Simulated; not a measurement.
# Hf₂Si: band-structure calculation

The run: band-structure calculation of Hf₂Si (I4/mcm, 6 atoms in the cell). Method and program: DFT r2SCAN, scalar-relativistic, plane waves, PAW, no spin polarisation.

The structure derives from a Materials Project entry. Figures and captions count atoms from 1; the log counts them from 0 in places.

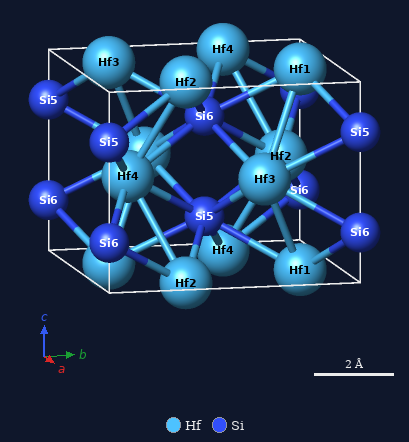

Figure 1. The input geometry (ball-and-stick view of the cell 2 times as large as that of the calculation, set on its symmetry axes, seen slightly off an axis; atoms are numbered from 1 in the order of the input).

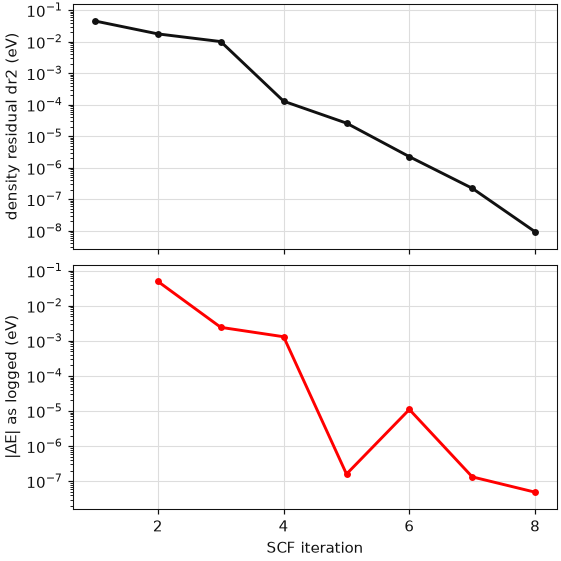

Figure 2. Convergence of the self-consistent field: density residual dr2 and size of the energy change against the SCF iteration. The residual falls at every step.

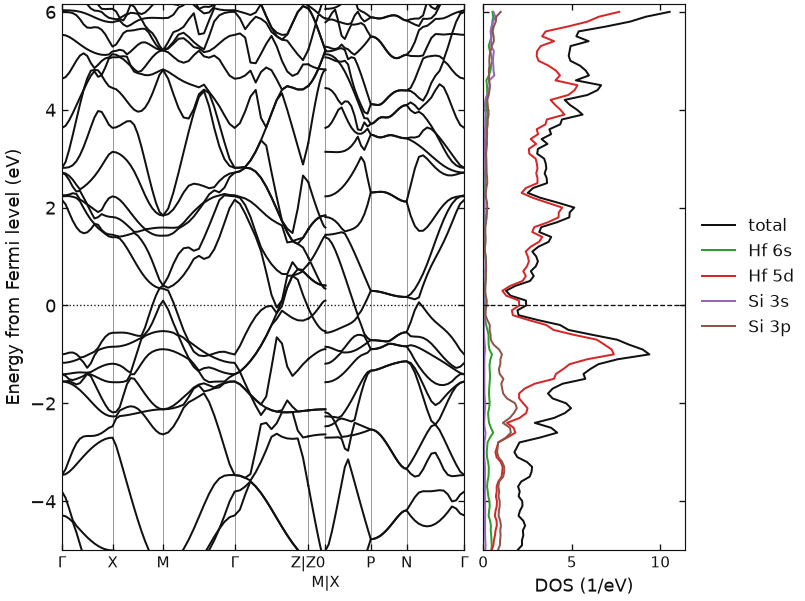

Figure 3. Band structure along Γ–X–M–Γ–Z|Z0–M|X–P–N–Γ and density of states (projected on Löwdin-orthogonalised atomic shells), with energies from the Fermi level. Bands cross the Fermi level: a metal at this level of theory.

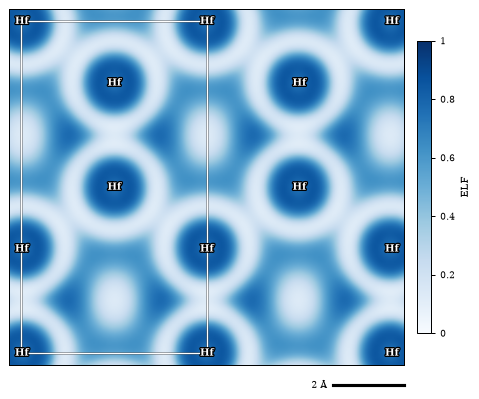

Figure 4. ELF on the (11̄0) plane of the conventional cell. The section cuts through Hf sites. Hf–Hf (2.92 Å): the ELF is about 0.15 at the midpoint (no localised pair between them). Hf–Hf (3.12 Å): the ELF is about 0.20 at the midpoint (no shared electron pair).  The strong features right at Hf lie inside the PAW spheres (semicore, d or f shells) and say nothing about bonding. The plotted fields are those of the smooth pseudo-waves, so they aren't physical inside the PAW spheres.

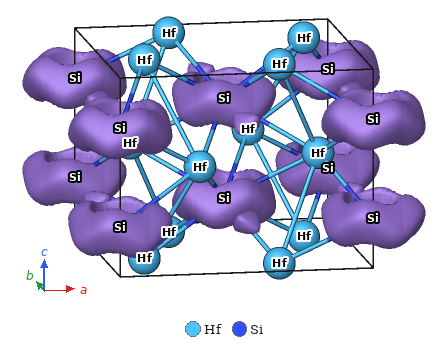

Figure 5. Isosurface of the electron localisation function at 0.7 (purple), seen slightly off an axis. Only the valence region is drawn (cores and ρ < 0.01 e/Å³ removed). Sticks mark near contacts. The outline is the cell set on symmetry axes. Profiles from the grid: Hf–Si (2.80 Å): the ELF is about 0.30 at the midpoint (a polar contact without a shared pair, in a metal). Hf–Hf (2.92 Å): the ELF is about 0.15 at the midpoint; no localised pair between them.

The input that produced these results follows, with the program's output.

## Input file
```yaml
crystal:
  lattice:
    - [-3.2918787595, 3.2918787595, 2.5965750962]
    - [3.2918787595, -3.2918787595, 2.5965750962]
    - [3.2918787595, 3.2918787595, -2.5965750962]
  atoms:
    - { symbol: Hf, position: [0.843102642, 0.656897358, 0.5] }
    - { symbol: Hf, position: [0.343102642, 0.843102642, 0.1862052839] }
    - { symbol: Hf, position: [0.156897358, 0.343102642, 0.5] }
    - { symbol: Hf, position: [0.656897358, 0.156897358, 0.8137947161] }
    - { symbol: Si, position: [0.75, 0.75, 0.0] }
    - { symbol: Si, position: [0.25, 0.25, 0.0] }
basis:
  ecutwfc: 500
kpoints:
  mp_grid: { grid: [10, 10, 10] }
  band_path:
    path:
      - [[0.0, 0.0, 0.0], [0.0, 0.0, 0.5], [-0.5, 0.5, 0.5], [0.0, 0.0, 0.0], [0.40554431, 0.40554431, -0.40554431]]
      - [[-0.40554431, 0.59445569, 0.40554431], [-0.5, 0.5, 0.5]]
      - [[0.0, 0.0, 0.5], [0.25, 0.25, 0.25], [0.0, 0.5, 0.0], [0.0, 0.0, 0.0]]
    npoints: 14
hamiltonian:
  xc: r2scan
scf:
  occupations: { method: gaussian, width: 0.1 }
  n_extra_bands: 15
output:
  forces: true
  stress: true
  eigenvalues: true
  populations: true
  dos: { projected: true, de: 0.02, nscf_kmesh: { grid: [15, 15, 15] } }
  bader: true
  write_density: true
  write_potential: true
  elf: true
  volumetric_format: npy
```

Command:
```bash
dft run input.yaml --threads 1 --pin off --max-ram 2560MiB --backend cpu --events-out ev --progress --plain --runs-dir out
```

## The program's output
```
scf.n_extra_bands = 15 over 56 filled bands (N_el = 112.0): the run solves 71 bands
Engine: dft, x86_64-unknown-linux-gnu
Pseudopotentials: kind: paw
Pseudopotential: Hf, paw, valence charge 26, recommended cutoff 500 eV (meta_gga), Hf.paw
Pseudopotential: Si, paw, valence charge 4, recommended cutoff 500 eV (meta_gga), Si.paw
Functional definition: r2SCAN
  parameter k0 = 0.174
  parameter k1 = 0.065
  parameter a1 = 4.9479
  exchange = r2scan_x(k0 = k0, k1 = k1, a1 = a1)
  correlation = r2scan_c
Crystal: 6 atoms, lattice volume = 112.551 Å³
Basis set: ecut = 500 eV, 2897 PW (Γ), exchange–correlation on 160×160×160 points (64 copies of the dense FFT grid, shifted against one another)
Bands: 71, of which v1, the nominal top of the filled ones, is band 56 counted from 1 (55 counted from 0)
Symmetry: 16 space group operations
Space group: I4/mcm (ITA 140), of the structure as read, at distance tolerance 4.8e-5 Å
k-points: 102 of 1000
Non-local potential: Hf, projectors of the file, l = 0: 3, l = 1: 2, l = 2: 2, l = 3: 3
Non-local potential: Si, projectors of the file, l = 0: 2, l = 1: 2, l = 2: 2
PAW form: soft (Blöchl's): semilocal exchange-correlation on the pseudo side does not see the compensation charge
PAW frozen core: Hf, regenerated for the run's functional (the file was generated under x = pbe(κ = 0.804, μ = 0.2195149727645171), c = pbe(β = 0.06672455060314922))
PAW frozen core: Si, regenerated for the run's functional (the file was generated under x = pbe(κ = 0.804, μ = 0.2195149727645171), c = pbe(β = 0.06672455060314922))
PAW one-centre angular grid: Hf, 974 points (default); XC on 160 Gauss nodes
PAW one-centre angular grid: Si, 302 points (default); XC on 160 Gauss nodes
Initial density: superposition of atomic densities (neutral atoms: chi_scale 0, normalization atom), corrected by the library's trained network
Initial wavefunctions: pseudopotential atomic-orbital guess
Functional: x = r2scan, c = r2scan; τ floored in thin density (d = 2e-4 eV/Å³)
SCF iter   1: F=—  HF=-64215.070271 eV  |F-HF|=—  |Δ(HF+E_count)|=         —  Δρ=8.35e-3  dr2=4.54e-2  dr2_τ=1.08e-1  ethr=1.77e-3  ⟨swp⟩=5.0  Hψ=23811  notcnv=0  defer=91
preconditioner: auto → Kerker (q_TF=auto, 2.726 Å⁻¹)  [metal: Δε(μ)=0.019 eV  Ē_g=18.421 eV  σ=0.100 eV  W_gap=0.11  n_scr=38 (ndim 8)  ℏωp=35.7 eV  f_vac=0.000  D(μ)=2.19/eV (n_scr^D=12)]
SCF iter   2: F=—  HF=-64215.119809 eV  |F-HF|=—  |Δ(HF+E_count)|=   4.95e-2  Δρ=3.83e-3  dr2=1.77e-2  dr2_τ=3.21e-3  ethr=4.05e-5  ⟨swp⟩=2.0  Hψ=14734  notcnv=0  defer=872
SCF iter   3: F=—  HF=-64215.117376 eV  |F-HF|=—  |Δ(HF+E_count)|=   2.43e-3  Δρ=3.09e-3  dr2=1.01e-2  dr2_τ=4.67e-4  ethr=1.58e-5  ⟨swp⟩=2.0  Hψ=9244  notcnv=0  defer=872
SCF iter   4: F=—  HF=-64215.118688 eV  |F-HF|=—  |Δ(HF+E_count)|=   1.31e-3  Δρ=4.29e-4  dr2=1.30e-4  dr2_τ=2.57e-5  ethr=8.98e-6  ⟨swp⟩=2.5  Hψ=10464  notcnv=0  defer=872
SCF iter   5: F=—  HF=-64215.118688 eV  |F-HF|=—  |Δ(HF+E_count)|=   1.60e-7  Δρ=1.37e-4  dr2=2.62e-5  dr2_τ=1.84e-6  ethr=1.16e-7  ⟨swp⟩=2.0  Hψ=12080  notcnv=0  defer=872
SCF iter   6: F=—  HF=-64215.118699 eV  |F-HF|=—  |Δ(HF+E_count)|=   1.11e-5  Δρ=4.51e-5  dr2=2.26e-6  dr2_τ=1.72e-7  ethr=2.34e-8  ⟨swp⟩=2.0  Hψ=11746  notcnv=0  defer=872
SCF iter   7: F=—  HF=-64215.118700 eV  |F-HF|=—  |Δ(HF+E_count)|=   1.33e-7  Δρ=1.20e-5  dr2=2.25e-7  dr2_τ=8.86e-9  ethr=2.02e-9  ⟨swp⟩=2.0  Hψ=12079  notcnv=0  defer=872
SCF iter   8: F=-64215.118700 eV  HF=-64215.118700 eV  |F-HF|=1.09e-8  |Δ(HF+E_count)|=   4.87e-8  Δρ=3.00e-6  dr2=9.39e-9  dr2_τ=8.86e-10  ethr=8.93e-11  ⟨swp⟩=12.5  Hψ=49200  notcnv=0
SCF 1 converged in 8 iterations: F = -64215.118700 eV  dr2 = 9.39e-9
  greatest PAW one-centre occupation: 0.998 electrons in one spin orbital (limit 2), on the Hf atom at site 3 (counted from 0), in its partial waves of l = 3
NSCF: frozen V_eff on 115 k-points
NSCF: frozen V_eff on 288 k-points
SCF converged after 8 iterations
Free energy (F): -64215.118700 eV
Harris-Foulkes:  -64215.118700 eV  (|F-HF|=1.09e-8)
Internal energy: -64215.108066 eV  (E = F + TS)
E sigma→0 (E₀):  -64215.113383 eV
Entropy (-TS):   -0.010634 eV (-1.772 meV/atom)
Fermi energy:    18.014984 eV
--- Per-component energies (eV) ---
  E_band       = 31.901153
  E_kinetic    = 1778.216805
  E_local      = -22268.218284  (includes V_loc(G=0)·N_el)
  E_nonlocal   = -4946.020446
  E_hartree    = 10499.760916
  E_xc         = -1238.786246
  E_vxc        = -1275.978235  (∫ρ·V_xc dr)
  E_paw        = -28845.947510  (= ΣΔE_a)
  E_vpaw       = 5682.844700  (= ΣTr[D̂ρ^β])
  E_aug_tail   = 0.000004  (compensation charges beyond the density's cutoff)
  E_vtau       = 61.538595  (kinetic-family band-sum trace: ∫τ·v_τ [+ j·A + Jᵃ·Aᵃ] dr)
  E_ewald      = -19195.246526
  E_core_change = 1.133221  (= ΣΔE_core)
  E_smearing   = -0.010634  (= −TS)
  E_closure    = -0.000000  (closes the sum)
  Σ components = -64215.118700   (vs F -64215.118700, Δ=0.00e0)
--- Forces (eV/Å), atoms counted from 1 ---
  atom   1  Hf    -0.03083869     0.03083869     0.00000000
  atom   2  Hf     0.03083869     0.03083869     0.00000000
  atom   3  Hf     0.03083869    -0.03083869     0.00000000
  atom   4  Hf    -0.03083869    -0.03083869     0.00000000
  atom   5  Si     0.00000000     0.00000000     0.00000000
  atom   6  Si    -0.00000000    -0.00000000     0.00000000
  max |Σ_I F_I| component: 3.47e-17 eV/Å
--- Stress (GPa, compression-positive) ---
       -1.694903      -0.000000       0.000000
       -0.000000      -1.694903       0.000000
        0.000000       0.000000      -1.914998
  P = ⅓ Tr σ = -1.7683 GPa (-17.683 kbar)
--- Band table (eV; the first three rows and the last of 102) ---
  k-point 0: bands = ["-45.2204", "-45.1854", "-45.1472", "-45.1472", "-13.4662", "-13.4566", "-13.3391", "-13.3391", "-13.3185", "-13.3185", "-13.2121", "-13.1850", "-13.1845", "-12.8859", "-12.8760", "-12.8760", "6.2977", "6.3490", "6.3537", "6.3549", "6.3558", "6.3625", "6.3625", "6.3652", "6.3670", "6.3670", "6.3721", "6.3721", "6.3764", "6.3774", "6.3795", "6.3851", "6.3860", "6.3875", "6.3875", "6.3896", "6.3919", "6.3950", "6.3950", "6.4031", "6.4185", "6.4185", "6.4225", "6.4225", "6.8867", "11.7189", "13.7236", "14.2118", "14.5477", "14.5477", "16.4608", "16.4608", "16.6093", "16.6093", "16.8411", "17.0116", "20.1725", "20.2445", "20.2665", "20.7290", "20.7290", "20.8260", "20.8260", "21.6419", "22.6479", "23.5451", "24.0156", "24.0480", "25.0398", "25.1561", "25.1561"]
  k-point 1: bands = ["-45.2192", "-45.1852", "-45.1485", "-45.1472", "-13.4632", "-13.4609", "-13.3388", "-13.3381", "-13.3261", "-13.3187", "-13.2082", "-13.1889", "-13.1612", "-12.8895", "-12.8892", "-12.8762", "6.3049", "6.3495", "6.3529", "6.3549", "6.3561", "6.3610", "6.3628", "6.3635", "6.3689", "6.3699", "6.3701", "6.3720", "6.3765", "6.3772", "6.3787", "6.3848", "6.3867", "6.3882", "6.3893", "6.3898", "6.3918", "6.3943", "6.3945", "6.4034", "6.4172", "6.4185", "6.4214", "6.4226", "6.9486", "11.7583", "13.6050", "13.6738", "14.6701", "15.0100", "16.4030", "16.4478", "16.4861", "16.6294", "16.8709", "17.0549", "19.7773", "20.2395", "20.3017", "20.4705", "20.6028", "20.8695", "21.4337", "21.9120", "22.8642", "23.4668", "23.9933", "24.0416", "24.7739", "24.8486", "25.1187"]
  k-point 2: bands = ["-45.2162", "-45.1844", "-45.1524", "-45.1472", "-13.4741", "-13.4440", "-13.3744", "-13.3360", "-13.3191", "-13.3002", "-13.2118", "-13.1869", "-13.1141", "-12.9257", "-12.8992", "-12.8770", "6.3199", "6.3483", "6.3543", "6.3548", "6.3555", "6.3577", "6.3628", "6.3656", "6.3674", "6.3721", "6.3722", "6.3730", "6.3764", "6.3768", "6.3778", "6.3833", "6.3850", "6.3895", "6.3919", "6.3925", "6.3926", "6.3928", "6.3942", "6.4035", "6.4138", "6.4183", "6.4184", "6.4229", "7.1269", "11.8669", "12.9866", "13.3835", "14.8999", "15.3245", "16.2422", "16.4747", "16.5603", "16.6464", "16.8943", "16.9492", "19.4990", "20.0609", "20.1536", "20.2763", "20.4152", "21.1828", "22.3029", "22.3611", "23.1588", "23.3174", "23.8003", "24.0051", "24.3513", "24.5347", "24.8144"]
  k-point 101: bands = ["-45.1829", "-45.1737", "-45.1737", "-45.1701", "-13.5498", "-13.4728", "-13.4178", "-13.2585", "-13.2585", "-13.2185", "-13.1905", "-13.1205", "-13.0144", "-13.0144", "-12.9818", "-12.9818", "6.3395", "6.3541", "6.3562", "6.3562", "6.3589", "6.3589", "6.3603", "6.3663", "6.3714", "6.3748", "6.3778", "6.3778", "6.3814", "6.3814", "6.3863", "6.3870", "6.3887", "6.3887", "6.3911", "6.3919", "6.3919", "6.3931", "6.3960", "6.4009", "6.4009", "6.4026", "6.4077", "6.4123", "8.3813", "12.0819", "12.6736", "12.6736", "12.7886", "15.3791", "15.8921", "15.8921", "17.1214", "17.4906", "18.1137", "18.3584", "18.4215", "18.4215", "19.4402", "19.6068", "19.8510", "19.8510", "22.8239", "22.8398", "23.2280", "23.2280", "23.2283", "23.2283", "23.8864", "24.2939", "24.5494"]
--- Löwdin populations: 6 sites ---
  site symbol       q [e]
     0     Hf     25.7582
     1     Hf     25.7582
     2     Hf     25.7582
     3     Hf     25.7582
     4     Si      4.2688
     5     Si      4.2688
  spilling = 0.003835 (of n_electrons = 112.000000)
--- Bader charges: 6 sites ---
  site symbol  charge [e]  shift [e]
     0     Hf      0.8392     0.0001
     1     Hf      0.8392     0.0001
     2     Hf      0.8392     0.0001
     3     Hf      0.8392     0.0001
     4     Si     -1.6781     0.0002
     5     Si     -1.6788     0.0002
  estimated error of the sums over rays = 6.4e-4 e
```

## File bader_charges.tsv
```
# site	symbol	x_ang	y_ang	z_ang	partial_charge_e	electrons	volume_ang3	relative_density_drop	shared_charge_e	partial_wave_shift_e
# quadrature_error_electrons = 6.4e-4
0	Hf	1.0330	2.2589	2.5966	0.83924	71.16076	17.71	-	0.83924	0.00010
1	Hf	2.2589	-1.0330	2.5966	0.83922	71.16078	17.71	-	0.83922	0.00010
2	Hf	2.2589	1.0330	0.0000	0.83923	71.16077	17.71	-	0.83923	0.00010
3	Hf	1.0330	4.3249	0.0000	0.83923	71.16077	17.71	-	0.83923	0.00010
4	Si	0.0000	0.0000	3.8949	-1.67813	15.67813	20.85	-	-1.67813	0.00021
5	Si	0.0000	0.0000	1.2983	-1.67880	15.67880	20.85	-	-1.67880	0.00021
```

## File populations.tsv
```
# site	symbol	l	j	q
# orbitals = lowdin
# n_electrons = 112.000000
# spilling = 0.003835
0	Hf	0_5S	-	1.957652
0	Hf	0_6S	-	0.668250
0	Hf	1_5P	-	5.983910
0	Hf	2_5D	-	3.154295
0	Hf	3_4F	-	13.994122
1	Hf	0_5S	-	1.957652
1	Hf	0_6S	-	0.668250
1	Hf	1_5P	-	5.983910
1	Hf	2_5D	-	3.154295
1	Hf	3_4F	-	13.994122
2	Hf	0_5S	-	1.957652
2	Hf	0_6S	-	0.668250
2	Hf	1_5P	-	5.983910
2	Hf	2_5D	-	3.154295
2	Hf	3_4F	-	13.994122
3	Hf	0_5S	-	1.957652
3	Hf	0_6S	-	0.668250
3	Hf	1_5P	-	5.983910
3	Hf	2_5D	-	3.154295
3	Hf	3_4F	-	13.994122
4	Si	0_3S	-	1.172443
4	Si	1_3P	-	3.096322
5	Si	0_3S	-	1.172443
5	Si	1_3P	-	3.096322
```

## Key numbers

- outcome: converged
- space group (tolerance 0.01 Å): I4/mcm (140)
- electrons treated: 112
- free energy: −64215.1187 eV
- Fermi energy: 18.015 eV
- gap on the k-point mesh: none (metallic)
- pressure: −1.77 GPa
- largest force (length of the vector): 0.044 eV/Å
- hardware: 1 thread of AMD EPYC (Zen 3), 32 GiB of memory available, shared host
- wall time: 4.3 min
- peak memory: 1.9 GiB

## Remarks

Spin–orbit coupling is left out, which matters for Hf.
